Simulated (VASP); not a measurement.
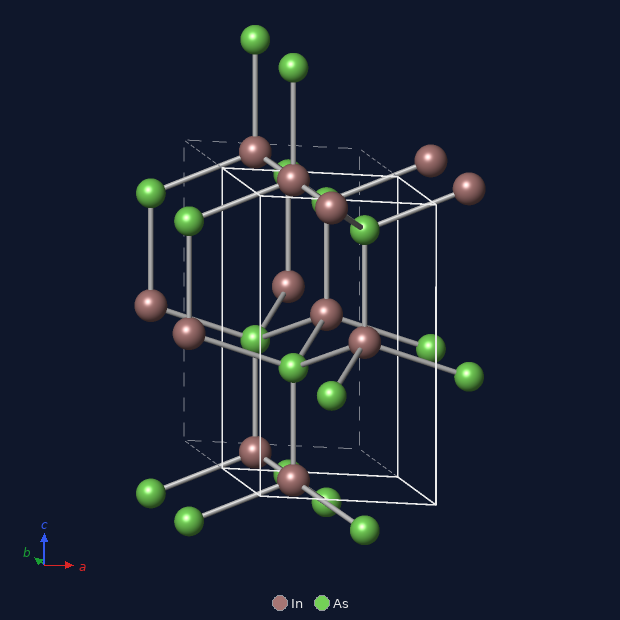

System InAs (space group P6_3mc, No. 186); source of the atomic positions: the end point of a relaxation with VASP Kohn-Sham DFT of a periodic cell, rev-vdW-DF2, VASP PAW PBE potentials, recommended (VASP).

Bonds are taken as As–In below 3 Å; no other contact counts. Simplification: prune 0- and 1-connected atoms, fold 2-connected ones into links.

> What kind of net remains, and which atoms are its nodes?

A uninodal 4-connected, three-periodic net: In and As are 4-connected nodes.

> Name the underlying net.

It is the lon net, known from lonsdaleite, wurtzite and tridymite.

> Is the net interpenetrated?

It is a single net, without interpenetration.

> Give the first six terms of the coordination sequence (nodes one, two, three … edges away).

In and As: 4, 12, 25, 44, 67, 96.

The simplified net, drawn on the atoms' positions. Nodes are coloured by element. Short stubs are edges that leave the cut-out.

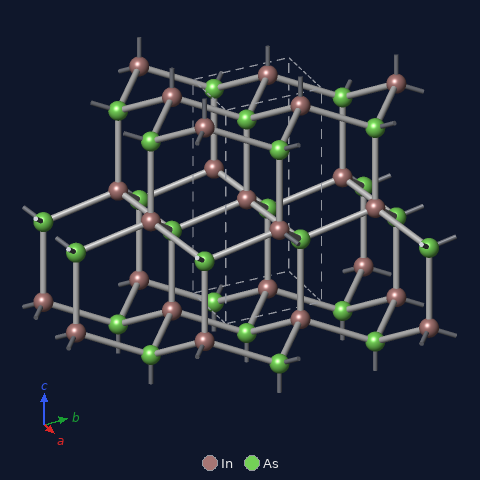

Run time: the rev-vdW-DF2 cell relaxation behind this (4 atoms in its input) took 7 min of wall time on one MPI rank of Intel Xeon Platinum 8488C (Sapphire Rapids). The command was `mpirun -np 1 vasp_std > vasp.out`. The host was shared with other jobs.
